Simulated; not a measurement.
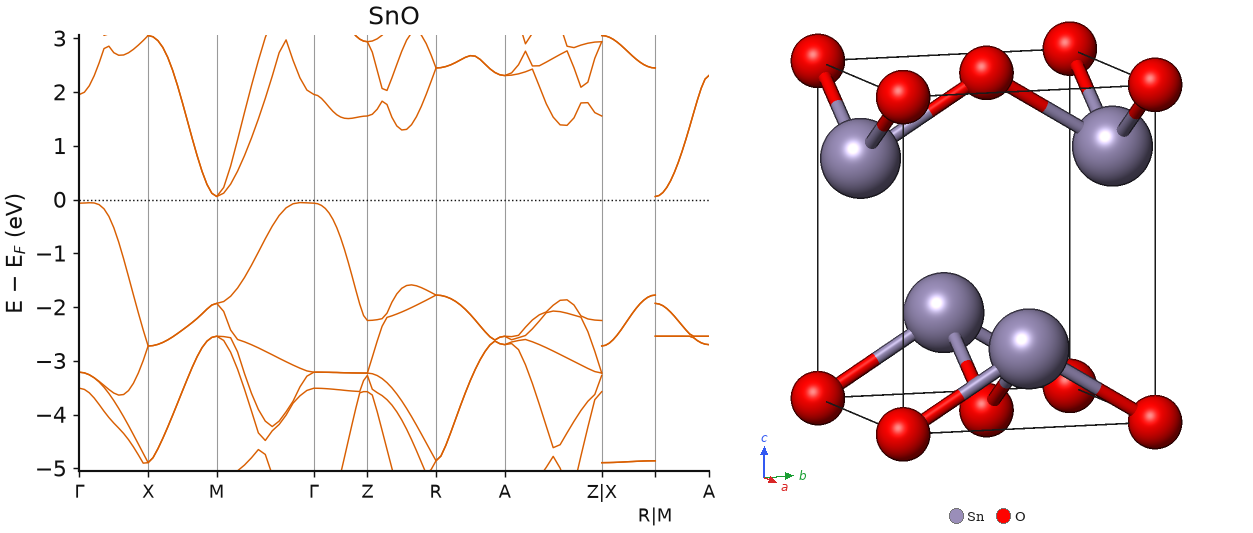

Band structure, beside the structure. Energies are counted from the Fermi level, put mid-gap where there is a gap.

System: SnO, space group P4/nmm, 4 atoms in the cell.

Space group P4/nmm:1 (No. 129). a = 3.814 Å, b = 3.814 Å, c = 4.887 Å, α = 90.00°, β = 90.00°, γ = 90.00°
| atom | site | symmetry | x | y | z |
| --- | --- | --- | --- | --- | --- |
| Sn | 2c | 4mm | 0.5000 | 0.0000 | 0.7646 |
| O | 2a | -4m2 | 0.0000 | 0.0000 | 0.0000 |

Method: PBEsol, built-in PAW, no spin polarisation, no spin-orbit coupling, 7×7×6 k mesh, 420 eV cutoff, Fermi-Dirac smearing of 0.05 eV.

### Metal, semiconductor or insulator, and what is the gap?

The material is gapped. The gap along this path is 0.11 eV and indirect, from the valence-band top between M and Γ to the conduction-band bottom at M; the smallest direct gap is 1.97 eV, between Γ and Z. It is not wide against the smearing used. At Γ the top valence band lies only 0.01 eV lower.

### What are the direct gaps at Γ, A and R?

The direct gaps are 2.02 eV at Γ, 4.85 eV at A and 4.22 eV at R.

### How much do the top valence band and the lowest conduction band disperse along the path?

The top valence band spans 2.7 eV and the lowest conduction band 3.0 eV.

The PAW data sets were made with another functional. LDA, GGA and most meta-GGA functionals understate gaps. The usual form of SnO is litharge (tetragonal).

Run time: the PBEsol band structure behind this (4 atoms in its input) took 6 s of wall time on 2 threads of AMD EPYC 7R43 (Zen 3), with a peak memory of 0.44 GiB. Launch command: `dft run input.yaml --threads 2 --pin off --max-ram 5632MiB --backend cpu --events-out ev --progress --plain --runs-dir out`. The host was shared with other jobs. The program was a development build.
